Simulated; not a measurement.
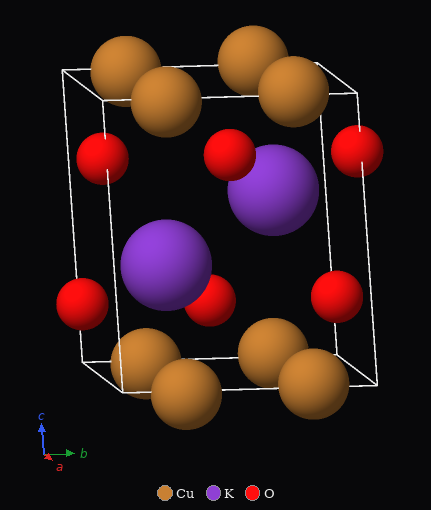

Drawn in the spheres-only manner and seen slightly off an axis. Atoms at the boundary of the cell (the run's own, in a reduced setting) (the box) are drawn once for each face, edge or corner they touch.

```yaml
crystal:
  lattice:
    - [4.38616, 0.00000, 0.00000]
    - [0.00000, 0.00000, 5.43082]
    - [-2.19308, -5.86442, 0.00000]
  atoms:
    - { symbol: Cu, position: [0.99410, 0.25000, 0.98820] }
    - { symbol: Cu, position: [0.00590, 0.75000, 0.01180] }
    - { symbol: K, position: [0.69950, 0.25000, 0.39900] }
    - { symbol: K, position: [0.30050, 0.75000, 0.60100] }
    - { symbol: O, position: [0.89510, 0.00000, 0.79020] }
    - { symbol: O, position: [0.10490, 0.50000, 0.20980] }
    - { symbol: O, position: [0.10490, 0.00000, 0.20980] }
    - { symbol: O, position: [0.89510, 0.50000, 0.79020] }
```

Run with DFT, PAW plane waves, PBE+U and these settings: plane waves up to 420 eV, k-points about 0.31 Å⁻¹ apart, Fermi-Dirac smearing of 0.1 eV, U_eff = 2.15 eV on Cu d, collinear spins.

> How are the electrons shared out in a Bader analysis?

K +0.84 e; Cu +1.13 e; O -0.99 e.

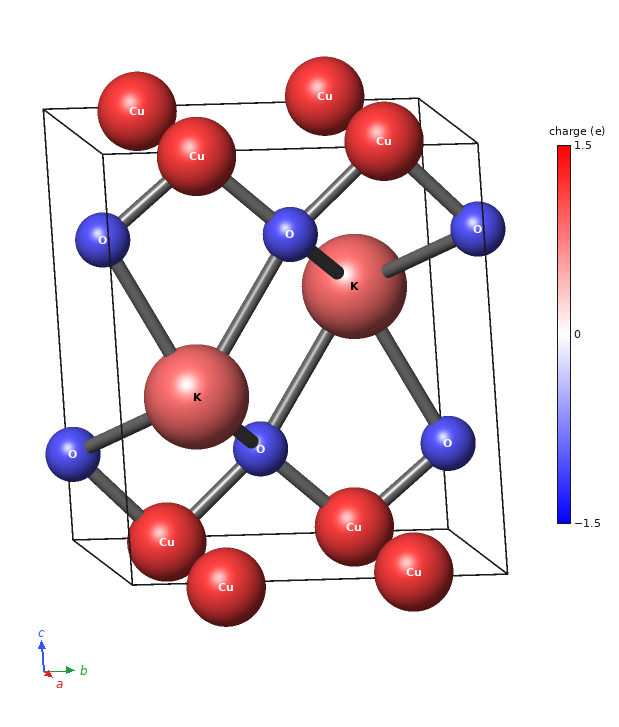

The atoms coloured by those charges.

Where the cell comes from: a structure as deposited in the Crystallography Open Database, scaled to 100.8 % of the listed volume. No relaxation was applied. It went into a calculation with the program.

At this level of theory the cell isn't at rest (force components up to 1.8 eV/Å), so its distances can differ from those at equilibrium, the more so the softer the solid.

Cost: the run behind this (8 atoms in its input) took 58 s on one thread (processor not recorded). The program was a development build.
